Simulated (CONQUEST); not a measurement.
# GaSe: 7 runs along one coordinate

System: GaSe (P6₃/mmc, 16 atoms in the cell).
Method: Kohn-Sham DFT of a periodic cell, PBE, PseudoDojo NC PBE, no spin polarisation (CONQUEST 1.3).

The 7 runs differ only in the geometry, by an even scaling of the cell at fixed fractional positions. The structure derives from an entry of the Crystallography Open Database.

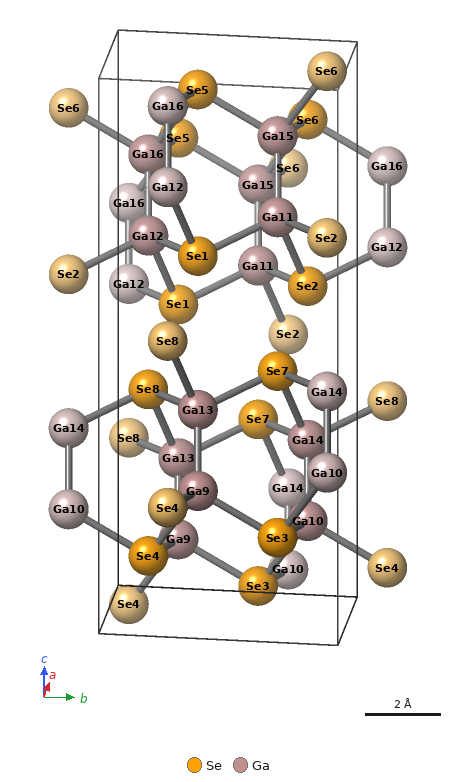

Figure 1. The structure of run 4 (ball-and-stick view of the cell of the calculation, seen at an oblique angle; neighbours outside the cell are drawn fainter; atoms are numbered from 1 in the order of the input).

### Input of run 4
```
IO.Title GaSe
IO.Coordinates coords.dat
IO.FractionalAtomicCoords T
IO.Iprint 2
IO.Iprint_init 1
General.NumberOfSpecies 2
General.PseudopotentialType hamann
AtomMove.TypeOfRun static
AtomMove.FullStress T
Grid.PointsAlongX 36
Grid.PointsAlongY 64
Grid.PointsAlongZ 160
DM.SolutionMethod diagon
Diag.MPMesh T
Diag.GammaCentred T
Diag.MPMeshX 7
Diag.MPMeshY 4
Diag.MPMeshZ 2
Diag.kT 0.00183747
minE.SCTolerance 1e-6
SC.MaxIters 100
IO.AtomChargeOutput T
SC.KerkerPreCondition T
SC.KerkerFactor 0.3
SC.LinearMixingFactor 0.3
%block ChemicalSpeciesLabel
1 78.960 Se
2 69.720 Ga
%endblock
```

Command:
```bash
OMP_NUM_THREADS=1 Conquest
```

Lattice vectors (Å) and fractional positions of run 4:
```
   3.742000    0.000000    0.000000
   0.000000    6.481334    0.000000
   0.000000    0.000000   15.919000
Se  0.000000  0.333333  0.600000
Se  0.500000  0.833333  0.600000
Se  0.000000  0.666667  0.100000
Se  0.500000  0.166667  0.100000
Se  0.000000  0.333333  0.900000
Se  0.500000  0.833333  0.900000
Se  0.000000  0.666667  0.400000
Se  0.500000  0.166667  0.400000
Ga  0.000000  0.333333  0.177000
Ga  0.500000  0.833333  0.177000
Ga  0.000000  0.666667  0.677000
Ga  0.500000  0.166667  0.677000
Ga  0.000000  0.333333  0.323000
Ga  0.500000  0.833333  0.323000
Ga  0.000000  0.666667  0.823000
Ga  0.500000  0.166667  0.823000
```

Run 3 has the same physical settings and fractional positions; its lattice vectors (Å) are:
```
   3.716885    0.000000    0.000000
   0.000000    6.437834    0.000000
   0.000000    0.000000   15.812158
```

### Results, with one run withheld

| run | volume per atom (Å³) | free energy per atom, from the lowest run given (meV) | pressure (GPa) | gap on the mesh (eV) |
| --- | --- | --- | --- | --- |
| 1 | 22.683 | 69.17 | 8.57 | 1.21 |
| 2 | 23.165 | 46.40 | 6.71 | 1.24 |
| 3 | 23.648 | ? | ? | ? |
| 4 | 24.130 | 15.50 | 3.66 | 1.24 |
| 5 | 24.613 | 6.46 | 2.31 | 1.15 |
| 6 | 25.096 | 1.45 | 1.01 | 1.06 |
| 7 | 25.578 | 0.00 | −0.02 | 0.98 |

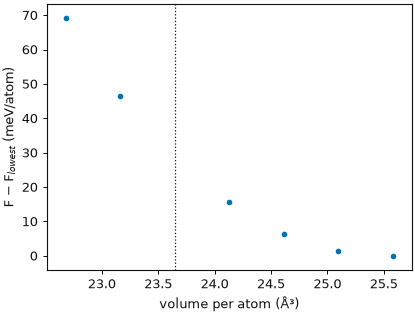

Figure 2. Free energy per atom of the runs given; the dotted line marks run 3.

Estimate the energy of run 3 from the others.

A cubic polynomial in V^(−2/3) (the Birch–Murnaghan form), fitted to the 6 runs given, misses them by at most 0.04 meV per atom. With x = V^(−2/3) − 0.11961 Å⁻², it reads F = 14.471 + 6677.3 x + 7.5893e+05 x² − 2.4698e+06 x³ (meV per atom). At run 3 it gives 28.63 meV per atom, and the run itself gives 28.66. The slope of the fit gives a pressure −dF/dV of 5.12 GPa there, and the run prints 5.08 GPa. The fit has its minimum at 25.542 Å³ per atom, where V d²F/dV² gives 58.6 GPa. Cell shape and fractional positions are held, so this is the stiffness under even scaling; the relaxed bulk modulus wasn't computed and can be far lower in a crystal of layers, chains or molecules like this one. The gap on the mesh lies between 0.98 eV (run 7) and 1.28 eV (run 3); run 3 has 1.28 eV. These are gaps of this functional on this mesh, which can miss the band edges; they aren't the measured gap.

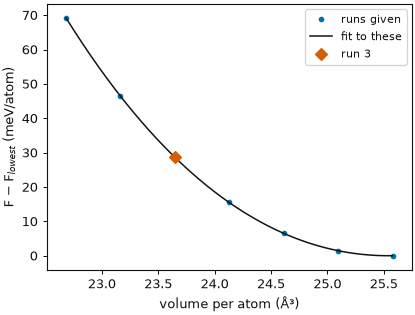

Figure 3. The fit and the withheld run.

### Some lines of the output (run 3)
```
[...]
          DFT Total Energy                 :     -1581.799572967753647 Ha
          Free Energy (E-TS)               :     -1581.799993146357338 Ha
          DFT Total Energy                 :     -1581.799644997745190 Ha
          DFT Total Energy                 :     -1581.799857519524721 Ha
          DFT Total Energy                 :     -1581.800037532757869 Ha
          DFT Total Energy                 :     -1581.800065242593291 Ha
          DFT Total Energy                 :     -1581.800120516828429 Ha
          DFT Total Energy                 :     -1581.800128776394786 Ha
          DFT Total Energy                 :     -1581.800155752717956 Ha
          DFT Total Energy                 :     -1581.800157098268301 Ha
          DFT Total Energy                 :     -1581.800158262139576 Ha
          DFT Total Energy                 :     -1581.800158365268089 Ha
      |* DFT total energy        =     -1581.800158365268089 Ha
    force: Average pressure:      5.08130070 GPa
```

Notes: With a small basis of atomic orbitals these values can differ much from converged plane-wave results.

Cost: 7 timed runs behind this (PBE equation of state) took 2.9 to 3.2 min of wall time each (median 3 min), on one thread of AMD EPYC 9R45 (Zen 5). The hosts were shared with other jobs.
